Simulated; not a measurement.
Start from this file.

```yaml
crystal:
  lattice:
    - [4.03200, 0.00000, 0.00000]
    - [0.00000, 4.03200, 0.00000]
    - [0.00000, 0.00000, 4.03200]
  atoms:
    - { symbol: Sr, position: [0.00000, 0.00000, 0.00000] }
    - { symbol: Tl, position: [0.50000, 0.50000, 0.50000] }
```

### What crystal do these data define?

The structure is one of SrTl. Its lattice is primitive cubic, its space group Pm-3m (No. 221). The structure is of the kind named caesium chloride (CsCl, B2) type. Cell content 1 Sr, 1 Tl; Z = 1. Sr is surrounded by eight Tl in a cubic arrangement at 3.49 Å. The neighbours of Tl are eight Sr in a cubic arrangement at 3.49 Å. The bonds build a three-dimensional framework.

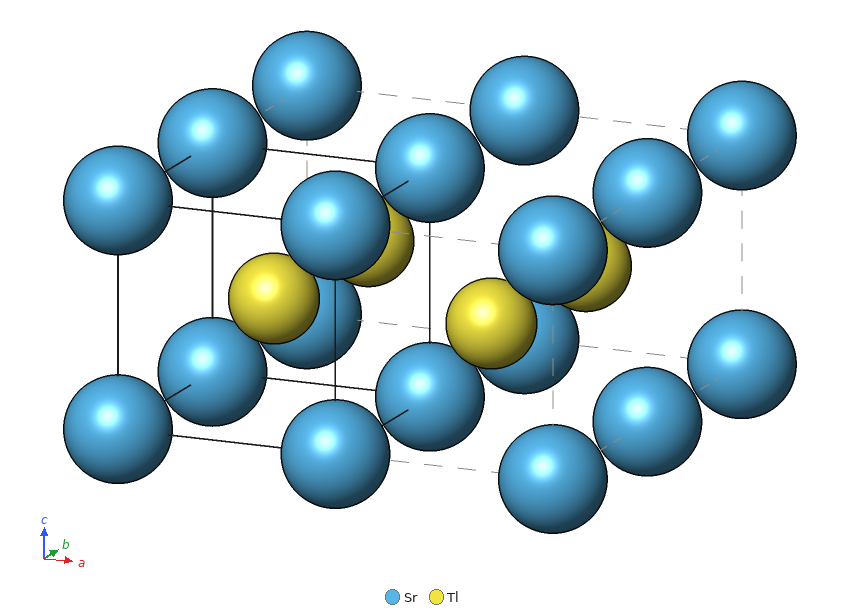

A spheres-only rendering, viewed slightly off an axis. The structure is repeated 2×2×1 times; solid lines mark one conventional unit cell. Colours: strontium blue, thallium yellow.

Origin of the cell: a structure as deposited in the Crystallography Open Database. Earlier steps of the study may have refined or changed the cell and positions. A calculation with the program used it as input.

Time and hardware: the PBE single point behind this (2 atoms in its input) took 0.62 s of wall time on 2 threads of Intel Xeon Platinum 8375C (Ice Lake), with a peak memory of 0.34 GiB. The host was shared with other jobs. The program was a development build.
